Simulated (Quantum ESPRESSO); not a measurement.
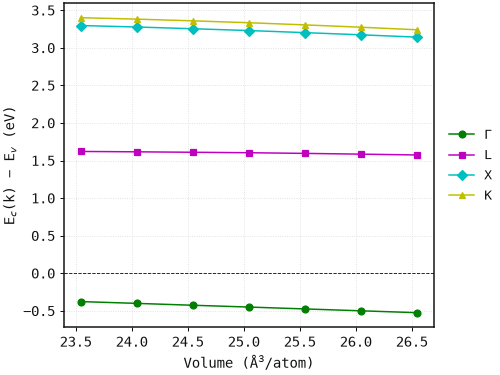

Lowest conduction level at each named k point, counted from the valence-band top at Γ. A negative value at Γ means that the s-like level, then filled, lies under the p-like triplet: the bands are inverted and there is no gap.

System: zincblende HgS, space group F-43m (No. 216), 2 atoms in the primitive cell. The cell is scaled uniformly. Method: PBE, PseudoDojo 0.4 SR PBE stringent, no spin polarisation, no spin-orbit coupling, 8×8×8 k mesh, 1225 eV cutoff, Fermi-Dirac smearing of 0.05 eV (Quantum ESPRESSO).

Question: How does each level move from 23.54 Å³/atom to 26.55 Å³/atom?

Answer: Γ falls by 0.14 eV, L falls by 0.05 eV, X falls by 0.16 eV and K falls by 0.16 eV.

Question: What are the deformation potentials dE/d ln V?

Answer: Straight lines against ln V have slopes of −1.2 eV at Γ, −0.4 eV at L, −1.3 eV at X and −1.3 eV at K.

Question: Which of these conduction levels is lowest, and does that change?

Answer: The lowest is the one at Γ, over the whole range.

The values:
```csv
volume,Γ (eV),L (eV),X (eV),K (eV),pressure (GPa)
23.54 Å³/atom,−0.38,1.62,3.30,3.40,9.2
24.05 Å³/atom,−0.40,1.62,3.28,3.38,7.3
24.55 Å³/atom,−0.43,1.61,3.25,3.36,5.7
25.05 Å³/atom,−0.45,1.60,3.23,3.33,4.2
25.55 Å³/atom,−0.48,1.59,3.20,3.31,2.8
26.05 Å³/atom,−0.50,1.58,3.17,3.27,1.7
26.55 Å³/atom,−0.52,1.57,3.14,3.24,0.6
```

Spin-orbit coupling is left out, which matters for Hg. The usual form of HgS is cinnabar. Whether the bands of zincblende HgS are inverted is disputed; GW and measurements point to a positive gap.

Timing: 7 timed runs behind this (PBE single point; inputs of 2 atoms) needed 41 to 55 s of wall time each (median 42 s), on one thread of Arm Neoverse V1. Launch command: `OMP_NUM_THREADS=1 pw.x -in pw.in > pw.out`. The hosts were shared with other jobs, which can slow a run. The version of Quantum ESPRESSO was 7.5.
